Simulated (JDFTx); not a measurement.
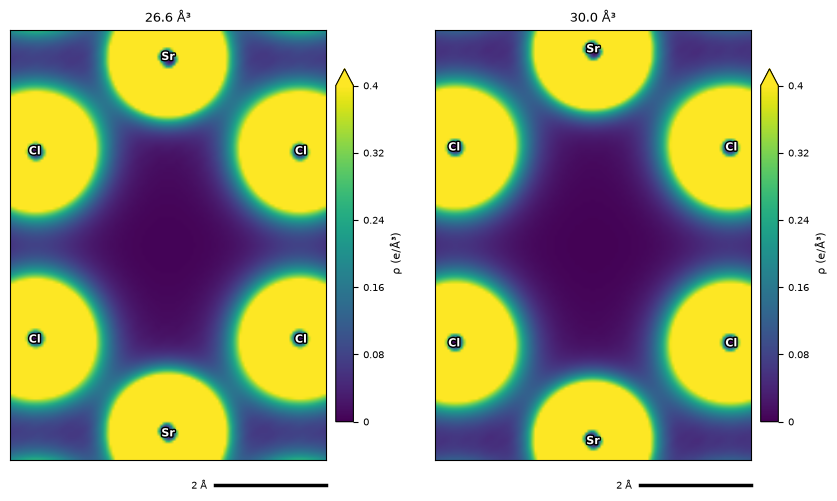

SrCl2. The valence pseudo-density of cells scaled evenly to different volumes (given per atom above each panel), on the (101̄) plane of each (indices in the axes of the cell below), at one length scale and on one colour scale.

The calculation used Kohn-Sham DFT of a periodic cell, PBEsol, PseudoDojo-SR-PBEsol-0.4.1-standard (JDFTx 1.7.0 (patched build)).

Core electrons are replaced by pseudopotentials, and the valence fields are smoothed inside the atomic spheres.

The largest cell:

```cif
data_structure
_symmetry_space_group_name_H-M 'P 1'
_symmetry_Int_Tables_number 1
_cell_length_a 5.0300
_cell_length_b 5.0300
_cell_length_c 5.0300
_cell_angle_alpha 60.000
_cell_angle_beta 60.000
_cell_angle_gamma 60.000
_cell_volume 89.99
loop_
_atom_site_label
_atom_site_type_symbol
_atom_site_fract_x
_atom_site_fract_y
_atom_site_fract_z
_atom_site_occupancy
Sr1 Sr 0.00000 0.00000 0.00000 1
Cl1 Cl 0.75000 0.75000 0.75000 1
Cl2 Cl 0.25000 0.25000 0.25000 1
```

| volume (Å³/atom) | Sr–Cl contact in the plane (Å) | ρ at its midpoint (e/Å³) | pressure (GPa) | gap on the mesh (eV) | 
| --- | --- | --- | --- | --- |
| 26.60 | 2.959 | 0.161 | 1.3 | 5.41 | 
| 27.17 | 2.980 | ? | ? | ? | 
| 30.00 | 3.080 | 0.128 | −2.8 | 4.96 | 

> Estimate the missing row, and compare with the calculation.

Over the known rows ln ρ falls by 1.90 per Å of Sr–Cl distance (the line through the two), which gives 0.155 e/Å³ at 2.980 Å; the calculation gives 0.154 e/Å³. For the pressure, a straight line in volume between the neighbouring rows gives 0.6 GPa; the calculation gives 0.4. For the gap on the mesh, a straight line in volume between the neighbouring rows gives 5.33 eV; the calculation gives 5.33.

Timing: 3 timed runs behind this (PBEsol equation of state; inputs of 3 atoms) took 76 s to 1.7 min of wall time each, on one thread of Intel Xeon Platinum 8375C (Ice Lake). Launch command: `jdftx -c 1 -i SrCl2.in -o SrCl2.out`. The hosts were shared with other jobs, which can slow a run.
